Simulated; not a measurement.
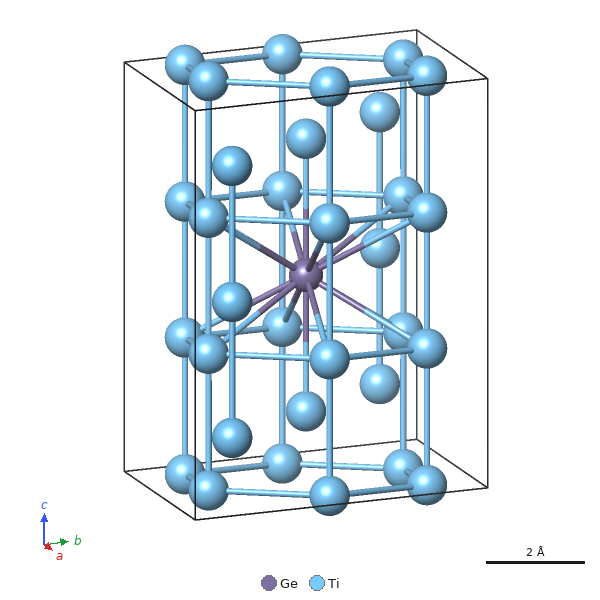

View slightly off an axis, drawn as a ball-and-stick model. Thin lines show the supercell, with boundary atoms drawn in all their periodic places. The host is Ti, in a cell of 27 sites, and the cell is neutral.

Identify the point defect.

Answer. Germanium on a titanium site (a substitutional impurity). It is bonded to 14 Ti at about 2.8 to 3.0 Å. Some metal-metal contacts may not be counted.

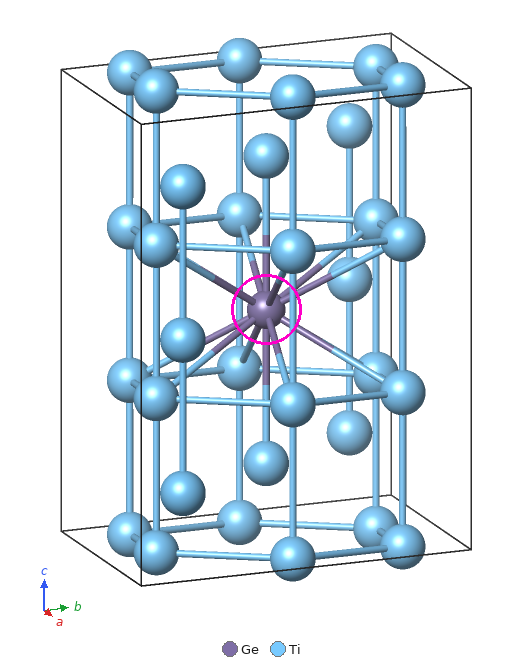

The same cell with a ring at the defect's site.

The atoms were relaxed in the host's cell with DFT PBE, scalar-relativistic, plane waves, PAW.

The PBE relaxation behind this (27 atoms in its input) took 40 s of wall time on 4 threads of AMD EPYC 7R43 (Zen 3), with a peak memory of 2.4 GiB. The machine was shared, so the time is rough. The program was a development build.
